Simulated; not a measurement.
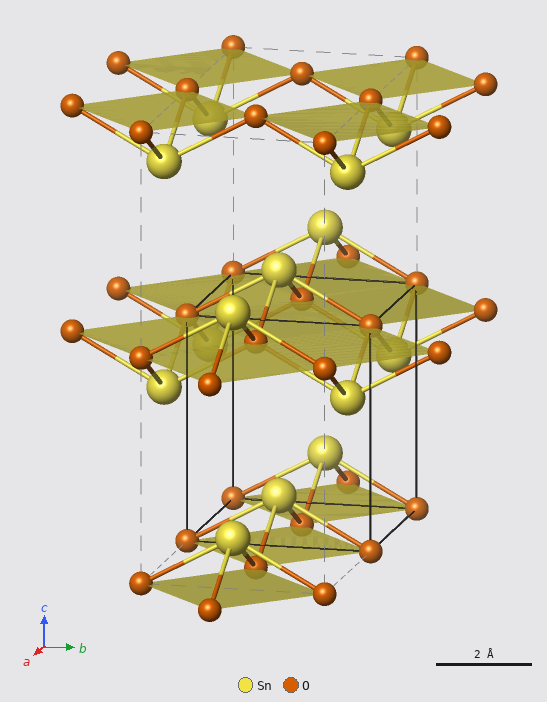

We look at a polyhedral model of the crystal from a general direction. The structure is repeated 2×1×2 times; solid lines mark one conventional unit cell. A few atoms beyond the faces are included.

- Chemical formula SnO.
- It is primitive tetragonal, space group P4/nmm (No. 129).
- It has 4 atoms to the cell (2 Sn, 2 O).
- Around each Sn lie four O at about 2.3 Å. The coordination shell of O holds four Sn in a distorted tetrahedral arrangement at about 2.3 Å.
- The contacts within bonding distance build SnO layers parallel to (001).

It goes back to a structure listed in the Materials Project. Later steps of the study changed the cell or its atoms. An electronic-structure calculation with the program was run on it.

The run behind this (4 atoms in its input, 2 SCF iterations) needed 8.8 s of wall time on one thread of Intel Xeon 6975P-C (Granite Rapids), with a peak memory of 0.46 GiB. The host was shared, and the program was a development build.
